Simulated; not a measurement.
Here is a crystal structure:

```cif
data_structure
_symmetry_space_group_name_H-M 'R 3 2 :H'
_symmetry_Int_Tables_number 155
_cell_length_a 5.4427
_cell_length_b 5.4427
_cell_length_c 10.0465
_cell_angle_alpha 90.000
_cell_angle_beta 90.000
_cell_angle_gamma 120.000
_cell_volume 257.73
loop_
_atom_site_label
_atom_site_type_symbol
_atom_site_symmetry_multiplicity
_atom_site_Wyckoff_symbol
_atom_site_fract_x
_atom_site_fract_y
_atom_site_fract_z
_atom_site_occupancy
Zr1 Zr 9 e 0.99517 0.66667 0.16667 1
S1 S 6 c 0.33333 0.66667 0.00163 1
```

Question: Work out the structure from the coordinates.

Answer: The stoichiometry is Zr3S2. The atoms follow space group R32 (No. 155); the Bravais lattice is rhombohedral (trigonal R). Content of the cell: 9 Zr, 6 S (Z = 3). Taking every contact within bonding distance, one finds Zr 10 and S 6. Some metal-metal contacts may not be counted.

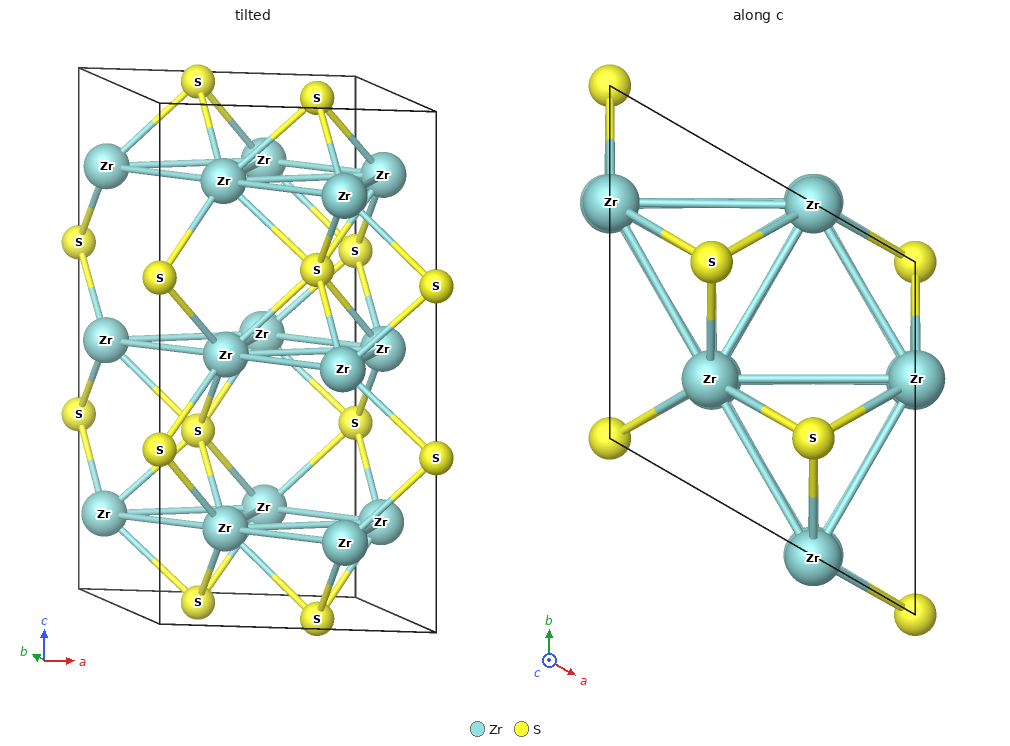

Ball-and-stick representation of a periodic structure, projected slightly off an axis and along the c axis. The conventional unit cell is drawn as a box.

The initial geometry was a structure listed in the Materials Project. The cell was then strained or its atoms displaced on purpose. The program was used for an electronic-structure calculation on it.

At this level of theory the run's own cell isn't at rest (compressed, at 22 GPa), so its distances can differ from those at equilibrium, the more so the softer the solid.

Run time: the PBEsol single point behind this (5 atoms in its input) took 9.5 s on 2 threads of Intel Xeon 6975P-C (Granite Rapids), with a peak memory of 0.67 GiB. Command: `dft run input.yaml --threads 2 --pin off --max-ram 5120MiB --backend cpu --events-out ev --progress --plain --runs-dir out`. The host was shared, so the time is rough. The program was a development build.
